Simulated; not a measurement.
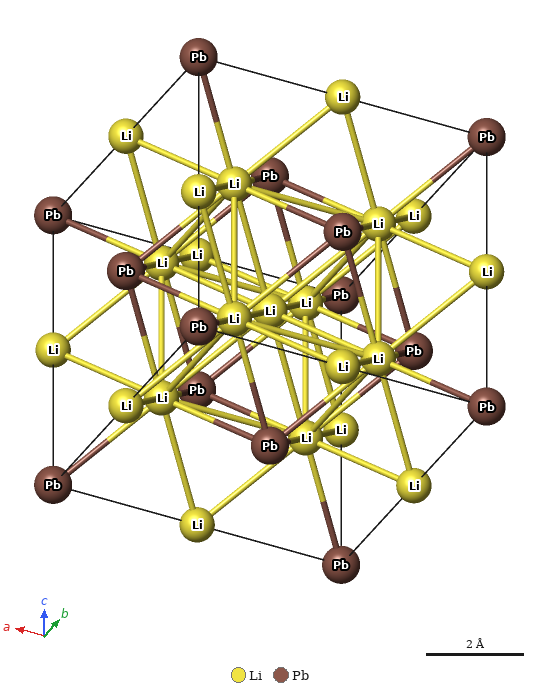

The starting point is solid Li3Pb (set up in Fm-3m). A ball-and-stick model of the conventional cell (4 times the calculation's cell), seen from a free direction. Lengths and directions refer to the drawn axes.

Level of theory: DFT r2SCAN, scalar-relativistic, plane waves, PAW. Set-up: plane-wave cutoff 500 eV; occupations gaussian; no spin polarisation. The k-mesh is chosen for each cell (12×12×12, 8×8×8). Smearing widths differ between the runs.

Change: Every lead atom is replaced by bismuth, which gives Li$_{3}$Bi. Cell and atoms are relaxed again (to zero pressure within 0.1 GPa, forces under 0.01 eV/Å).

Input
```yaml
crystal:
  lattice:
    - [0.0, 3.3420342503, 3.3420342503]
    - [3.3420342503, 0.0, 3.3420342503]
    - [3.3420342503, 3.3420342503, 0.0]
  atoms:
    - { symbol: Li, position: [0.5, 0.5, 0.5] }
    - { symbol: Li, position: [0.25, 0.25, 0.25] }
    - { symbol: Li, position: [0.75, 0.75, 0.75] }
    - { symbol: Bi, position: [0.0, 0.0, 0.0] }
basis:
  ecutwfc: 500
kpoints:
  mp_grid: { grid: [8, 8, 8] }
hamiltonian:
  xc: r2scan
scf:
  occupations: { method: gaussian, width: 0.02 }
output:
  forces: true
  stress: true
  eigenvalues: true
relax:
  adjacent_minimum: "off"
  f_tol: 0.01
  max_steps: 60
  cell: { stress_tol: 0.1 }
```

Run as
```bash
dft run input.yaml --threads 1 --pin off --max-ram 2560MiB --backend cpu --events-out ev --progress --plain --runs-dir out
```

### What is the effect?

The volume per atom goes from 18.52 to 18.84 Å³. The metal becomes gapped: the gap on the k-mesh opens to 0.77 eV. The volume changes by +1.7 %, with a = b = c 6.667 → 6.705 Å (+0.6 %). The space group stays Fm-3m (No. 225).

Drawn alike, the variant:

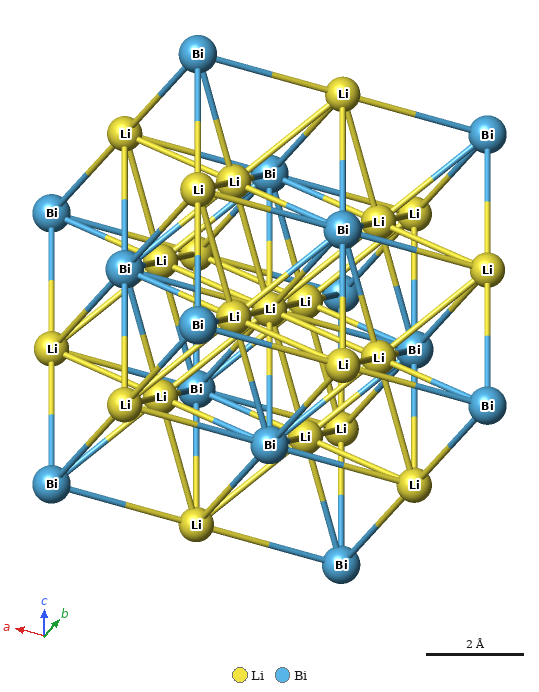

Of two of the runs behind this (r2SCAN cell relaxation; inputs of 4 atoms), the shorter needed 14 s of wall time and the longer 32 s, on one thread of Arm Neoverse V2. The hosts were shared with other jobs. The program was a development build.
